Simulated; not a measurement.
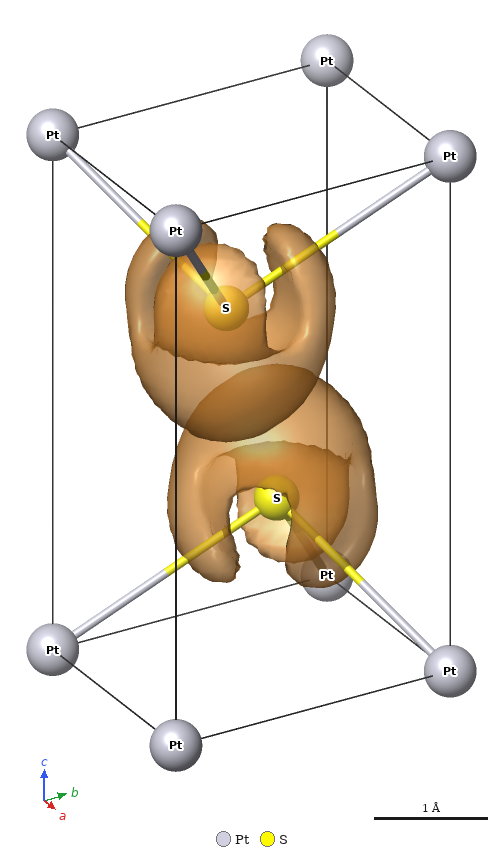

*PtS2. Isosurface of the electron localisation function at 0.8 (orange), seen slightly off an axis. Core shells and regions of very low density are left out. Sticks mark near contacts.*

Space group P-3m1.

Method: Kohn-Sham DFT of a periodic cell, BLYP with D4, built-in PAW.

In a PAW calculation such maps are meaningful between the atoms, not at the nuclei.

Question: What do the ELF domains correspond to?

Answer: The surface consists of two regions wrapped around S (the valence shell of each), counted in one cell of 3 atoms. Regions shared between cells count once. Profiles from the grid: Pt–S (2.42 Å): the ELF peaks at about 0.90 in the valence shell of S, 0.8 Å from its nucleus, and is about 0.45 at the midpoint.

Run time: the BLYP+D4 cell relaxation behind this (3 atoms in its input) took 7.1 s on 2 threads of Intel Xeon Platinum 8488C (Sapphire Rapids), with a peak memory of 0.41 GiB. The host was shared, and the program was a development build.
